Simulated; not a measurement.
Consider C.

The calculation's input:

```
crystal:
  lattice:
    - [2.4665327983, 0.0, 0.0]
    - [-1.2332663992, 2.1360800626, 0.0]
    - [0.3809451612, 0.0, 8.4654480266]
  atoms:
    - { symbol: C, position: [0.0, 0.0, 0.25] }
    - { symbol: C, position: [0.0, 0.0, 0.75] }
    - { symbol: C, position: [0.3333333333, 0.6666666667, 0.25] }
    - { symbol: C, position: [0.6666666666, 0.3333333333, 0.75] }
basis:
  ecutwfc: 420
kpoints:
  mp_grid: { grid: [24, 24, 6] }
hamiltonian:
  xc: pbe
scf:
  occupations: { method: gaussian, width: 0.1 }
output:
  forces: true
  stress: true
  eigenvalues: true
  write_density: true
  write_potential: true
  elf: true
  volumetric_format: npy
relax:
  adjacent_minimum: "off"
  f_tol: 0.008
  max_steps: 40
```

Command:

```sh
dft run input.yaml --threads 1 --pin off --max-ram 2560MiB --backend cpu --events-out ev --progress --plain --runs-dir out
```

Below, planes, directions and counts refer to the conventional cell (a = 2.47 Å, b = 4.27 Å, c = 8.47 Å, α = 90.00°, β = 92.58°, γ = 90.00°).

The fields are those of the run's last geometry, not of the input's.

Space group C2/c; a cell that goes back to a database of computed crystals (as listed there, or changed since), not necessarily the ambient phase.

Method: DFT PBE, scalar-relativistic, plane waves, PAW.

Question: What can the converged valence pseudo-density and electron localisation function tell about the bonding?

Answer: C–C (1.42 Å): the density is about 2 e/Å³ at the midpoint; the ELF peaks at about 0.95 between the atoms.

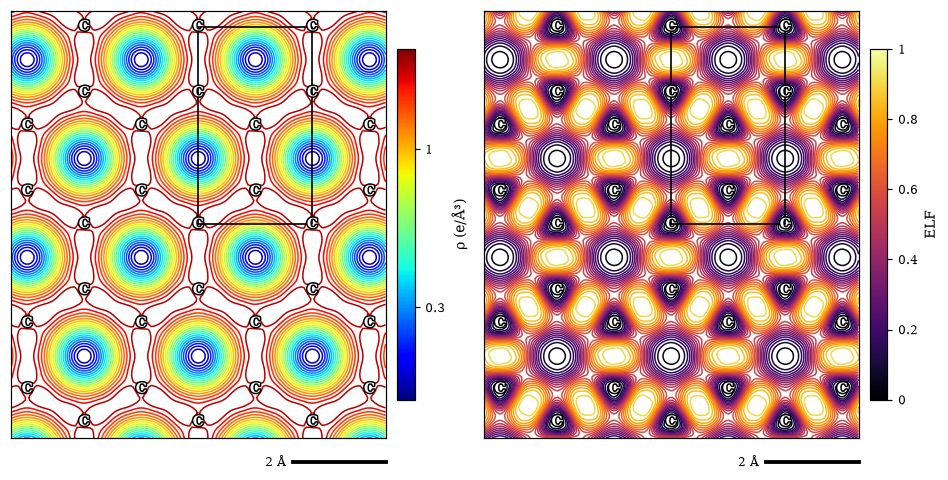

Computed valence pseudo-density and electron localisation function on the (001) plane of the conventional cell, in this order. 

Timing: the PBE relaxation behind this (4 atoms in its input) took 58 s of wall time on one thread of Arm Neoverse V1, with a peak memory of 0.69 GiB. The host was shared with other jobs. The program was a development build.
